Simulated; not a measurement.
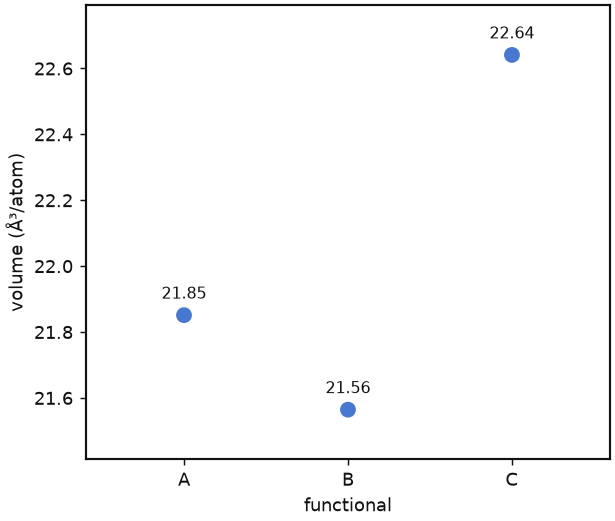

The plot gives the computed volume by functional for In₂Pt, space group Fm-3m (No. 225). The labels are replaced by letters. In alphabetical order the cases are: PBE; PBE+D3(BJ); PBEsol.

The cell holds 3 atoms.

Method: volume and cell lengths of one structure relaxed by several density functionals; plane waves with PAW datasets, Γ-centred k mesh. All runs: no spin polarisation.

- occupations: Gaussian
- smearing width: 0.1 eV

The space group named is that of the starting cell.

Question: Which letter stands for which functional?

Answer: A: PBE+D3(BJ) (21.9 Å³/atom); B: PBEsol (21.6 Å³/atom); C: PBE (22.6 Å³/atom).

Time and hardware: 3 of the runs behind this (inputs of 3 atoms) took 29 to 37 s of wall time each, on one thread of Arm Neoverse V2 (where recorded). Some hosts were shared, so the times are rough. The program was a development build.
